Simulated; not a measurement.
# Run report: CoSi$_{32}$, nudged elastic band (part 1 of 5)

- system: CoSi$_{32}$ (defect cell, 33 atoms in the cell)
- method: DFT PBEsol, scalar-relativistic, plane waves, PAW, spin-polarised

The structure derives from a Materials Project entry. It belongs to a series of runs on one base structure; here: climbing-image band for the jump of Co by 2.34 A. Figures and captions count atoms from 1; the log counts them from 0 in places.

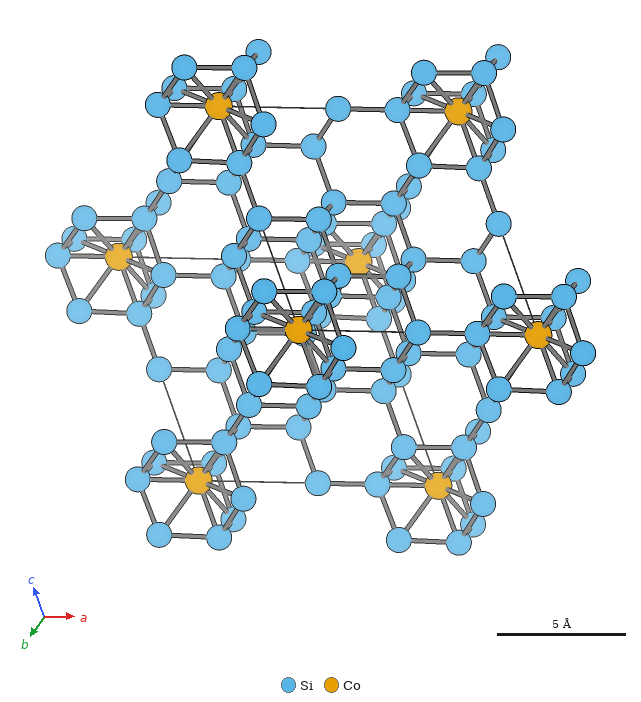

Figure 1. The starting structure (ball-and-stick view of the cell of the calculation, seen at an oblique angle; bonded neighbours outside the cell are drawn too).

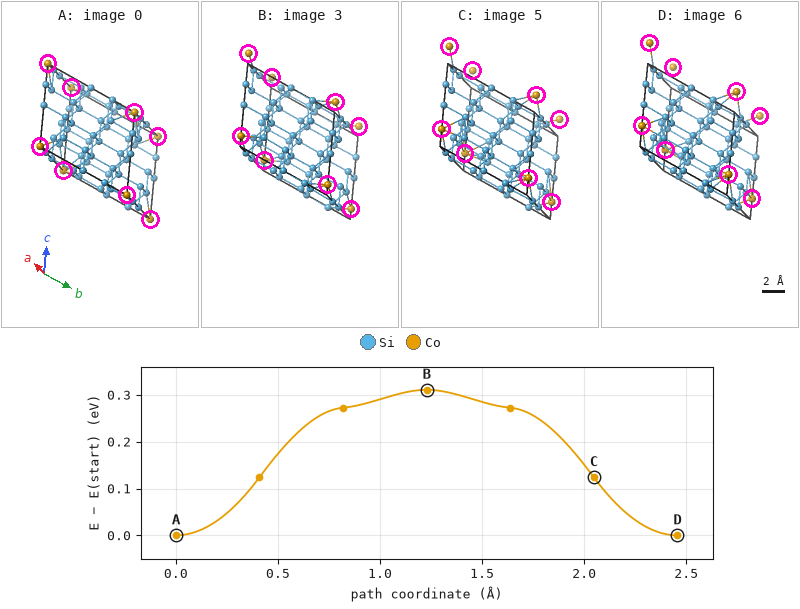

Figure 2. Images of the last band (counted from 0; ball-and-stick, simulation cell, seen at an oblique angle), with the moving atom and its periodic copies ringed, above the energy along the path; the line is a cubic interpolation that uses the forces. The highest image is number 3, 0.311 eV above the start and 0.311 eV above the end (the climbing image); start and end have the same energy. The path is 2.46 Å long, and Co33 moves most (2.34 Å). The band converged in 4 iterations.

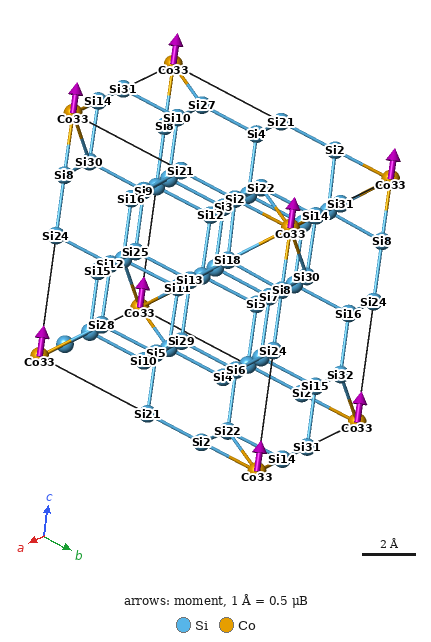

Figure 3. Magnetic moments of the sites as pink arrows (ball-and-stick view of the cell of the calculation, seen slightly off an axis; atoms are numbered from 1 in the order of the input); small moments hardly show. The run is collinear, so the axis drawn is arbitrary. Site moments: Co33 (0.61 μB). They are counted near the atoms and needn't add up to the moment of the cell.

These pictures come from the run below.

The input:
```yaml
crystal:
  lattice:
    - [-5.4338342044, -5.4338342044, 5.4338342044]
    - [5.4338342044, -5.4338342044, -5.4338342044]
    - [5.4338342044, 5.4338342044, 5.4338342044]
  atoms:
    - { symbol: Si, position: [0.2491229687, 0.750229793, 0.7502340425] }
    - { symbol: Si, position: [6.50688e-05, 0.7457780889, 4.97816e-05] }
    - { symbol: Si, position: [0.5012486455, 0.5011895424, 0.7509307358] }
    - { symbol: Si, position: [0.2495864187, 0.498920715, 2.0939e-05] }
    - { symbol: Si, position: [-6.787e-07, 0.4987705815, 0.2497166593] }
    - { symbol: Si, position: [0.750435551, 0.7504576926, 0.2493385194] }
    - { symbol: Si, position: [0.5012566936, 0.7509068419, 0.5012123339] }
    - { symbol: Si, position: [5.9714e-05, 8.009e-06, 0.7458536375] }
    - { symbol: Si, position: [0.7504223059, 0.2493385325, 0.7504453814] }
    - { symbol: Si, position: [0.498771592, 0.2496715245, -4.4623e-05] }
    - { symbol: Si, position: [0.254737969, 0.2547227919, 0.2547305765] }
    - { symbol: Si, position: [-3.5644e-06, 0.2496861534, 0.4987737825] }
    - { symbol: Si, position: [0.7508857524, 0.5010934674, 0.5011043491] }
    - { symbol: Si, position: [0.7452594101, 1.28666e-05, 2.92803e-05] }
    - { symbol: Si, position: [0.4987747812, -5.46789e-05, 0.2496870858] }
    - { symbol: Si, position: [0.249562327, 1.49271e-05, 0.4989119136] }
    - { symbol: Si, position: [0.2500292659, 0.7500091756, 0.4999674295] }
    - { symbol: Si, position: [-3.7947e-06, 0.7520235767, 0.7520543285] }
    - { symbol: Si, position: [0.5027655856, 0.5026972652, 0.5027270375] }
    - { symbol: Si, position: [0.250021276, 0.4999592099, 0.7500020716] }
    - { symbol: Si, position: [6.787e-07, 0.4977299118, 0.0001683677] }
    - { symbol: Si, position: [0.7521340629, 0.7522662729, 0.0001321288] }
    - { symbol: Si, position: [0.500003897, 0.7499785864, 0.2499979284] }
    - { symbol: Si, position: [-8.2573e-06, 0.0001527075, 0.4977812494] }
    - { symbol: Si, position: [0.7499795948, 0.2499355638, 0.4999867374] }
    - { symbol: Si, position: [0.4999884731, 0.2499723466, 0.749978803] }
    - { symbol: Si, position: [0.2479230856, 0.2480517062, 0.0001654326] }
    - { symbol: Si, position: [1.05992e-05, 0.2478014399, 0.2478096591] }
    - { symbol: Si, position: [0.7499779208, 0.499991991, 0.2499453532] }
    - { symbol: Si, position: [0.7521349763, 0.0001559253, 0.7522924321] }
    - { symbol: Si, position: [0.4972386155, -4.59698e-05, -3.16465e-05] }
    - { symbol: Si, position: [0.2479175638, 0.0001419735, 0.2480360272] }
    - { symbol: Co, position: [-0.0001025909, 0.0006689, 0.000822056], spin: 0.94 }
basis:
  ecutwfc: 420
  xc_grid: 2
kpoints:
  mp_grid: { grid: [2, 2, 2], shift: [0.5, 0.5, 0.5] }
hamiltonian:
  xc: pbesol
scf:
  occupations: { method: gaussian, width: 0.02 }
output:
  forces: true
magnetization:
  spin_polarized: true
neb:
  images: 5
  f_tol: 0.05
  max_iterations: 70
  order_check: false
  final_atoms:
    - { symbol: Si, position: [0.2499908244, 0.7499707341, 0.7500325705] }
    - { symbol: Si, position: [-0.0001419735, 0.7520824362, 0.0019639728] }
    - { symbol: Si, position: [0.4973027348, 0.4972344144, 0.7472729625] }
    - { symbol: Si, position: [0.2500214136, 0.499996103, 2.0716e-06] }
    - { symbol: Si, position: [4.59698e-05, 0.5027613845, 0.2500316465] }
    - { symbol: Si, position: [0.7519482938, 0.7520769144, 0.2498345674] }
    - { symbol: Si, position: [0.5000407901, 0.749978724, 0.4999979284] }
    - { symbol: Si, position: [-0.0001527075, 8.2573e-06, 0.7522187506] }
    - { symbol: Si, position: [0.7500644362, 0.2500204052, 0.7500132626] }
    - { symbol: Si, position: [0.500008009, 0.2500220792, 5.46468e-05] }
    - { symbol: Si, position: [0.2477337271, 0.2478659371, 0.2498678712] }
    - { symbol: Si, position: [-0.0001559253, 0.2478650237, 0.4977075679] }
    - { symbol: Si, position: [0.7500276534, 0.5000115269, 0.500021197] }
    - { symbol: Si, position: [0.7521985601, -1.05992e-05, 0.0021903409] }
    - { symbol: Si, position: [0.5022700882, -6.787e-07, 0.2498316323] }
    - { symbol: Si, position: [0.2479764233, 3.7947e-06, 0.4979456715] }
    - { symbol: Si, position: [0.249770207, 0.7508770313, 0.4997659575] }
    - { symbol: Si, position: [-1.49271e-05, 0.750437673, 0.7510880864] }
    - { symbol: Si, position: [0.4988104576, 0.4987513545, 0.4990692642] }
    - { symbol: Si, position: [0.2490931581, 0.4987433064, 0.7487876661] }
    - { symbol: Si, position: [5.46789e-05, 0.5012252188, 0.0003129142] }
    - { symbol: Si, position: [0.7452772081, 0.745262031, -0.0047305765] }
    - { symbol: Si, position: [0.501079285, 0.7504135813, 0.249979061] }
    - { symbol: Si, position: [-8.009e-06, -5.9714e-05, 0.5041463625] }
    - { symbol: Si, position: [0.7506614675, 0.2495776941, 0.4995546186] }
    - { symbol: Si, position: [0.4989065326, 0.2491142476, 0.7488956509] }
    - { symbol: Si, position: [0.2495423074, 0.249564449, 0.0006614806] }
    - { symbol: Si, position: [-1.28666e-05, 0.2547405899, 0.2499707197] }
    - { symbol: Si, position: [0.7503284755, 0.501228408, 0.250044623] }
    - { symbol: Si, position: [0.7503138466, 3.5644e-06, 0.7512262175] }
    - { symbol: Si, position: [0.5012294185, 6.787e-07, 0.0002833407] }
    - { symbol: Si, position: [0.2542219111, -6.50688e-05, 0.2499502184] }
    - { symbol: Co, position: [-0.0006689, 0.0001025909, 0.249177944] }
```

Launch command:
```bash
dft run input.yaml --threads 8 --pin off --max-ram 20480MiB --backend cpu --events-out ev --progress --plain --runs-dir out
```

Output:
```
Warning: neb: disabling space-group detection — the band's intermediate images generally break the endpoint symmetry, so no spatial operation reduces the k-mesh or symmetrises the density, except that a semilocal band can use its path's symmetry ahead of convergence; time reversal is kept, so that k and −k are solved as one point where they differ and the mesh holds both, and exact exchange and, on two spinor components, a DFT+U term hold to it where the run has them: on two components no moment then forms, and a state that bears one, which a typed moment (crystal.atoms[].spin; refused beside efield: under a hybrid functional) reaches, can lie lower, under hf by electronvolts; crystal.symmetry.detect: false (a key that needs symmetry detection or time reversal refuses this as the deck is read) with time_reversal: false beside it drops time reversal too
Engine: dft, x86_64-unknown-linux-gnu
Pseudopotentials: kind: paw
Pseudopotential: Si, paw, valence charge 4, recommended cutoff 420 eV (normal), Si.paw
Pseudopotential: Co, paw, valence charge 17, recommended cutoff 420 eV (normal), Co.paw
Functional definition: PBEsol
  exchange = pbesol_x
  correlation = pbesol_c
parallel-image band execution: 2 concurrent image workers
NEB image 0
Crystal: 33 atoms, lattice volume = 641.770 Å³
Basis set: ecut = 420 eV, 12527 PW (Γ), exchange–correlation on 128×128×128 points (8 copies of the dense FFT grid, shifted against one another)
Bands: 106, of which v1, the nominal top of the filled ones, is band 73 counted from 1 (72 counted from 0)
Symmetry: 1 space group operations
k-points: 4 of 8 (time reversal used)
Non-local potential: Si, projectors of the file, l = 0: 2, l = 1: 2, l = 2: 2
Non-local potential: Co, projectors of the file, l = 0: 3, l = 1: 2, l = 2: 3, l = 3: 1
PAW form: soft (Blöchl's): semilocal exchange-correlation on the pseudo side does not see the compensation charge
PAW frozen core: Si, regenerated for the run's functional, and the local potential with it (the file was generated under x = pbe(κ = 0.804, μ = 0.2195149727645171), c = pbe(β = 0.06672455060314922))
PAW frozen core: Co, regenerated for the run's functional, and the local potential with it (the file was generated under x = pbe(κ = 0.804, μ = 0.2195149727645171), c = pbe(β = 0.06672455060314922))
PAW one-centre angular grid: Si, 110 points (default); XC on 64 Gauss nodes
PAW one-centre angular grid: Co, 590 points (default); XC on 64 Gauss nodes
Initial density: superposition of atomic densities (chi_scale 0.1, normalization cell)
Starting moments: Σ|m| = 0.94 μB on 1 of 33 sites
Initial wavefunctions: pseudopotential atomic-orbital guess
Functional: x = pbesol(κ = 0.804, μ = 0.12345679012345678), c = pbesol(β = 0.046)
```

The PBEsol path search behind this (33 atoms in its input) took 5.8 min of wall time on 8 threads of Intel Xeon Platinum 8259CL (Skylake/Cascade Lake), with a peak memory of 4.2 GiB. The host was shared, and the program was a development build.
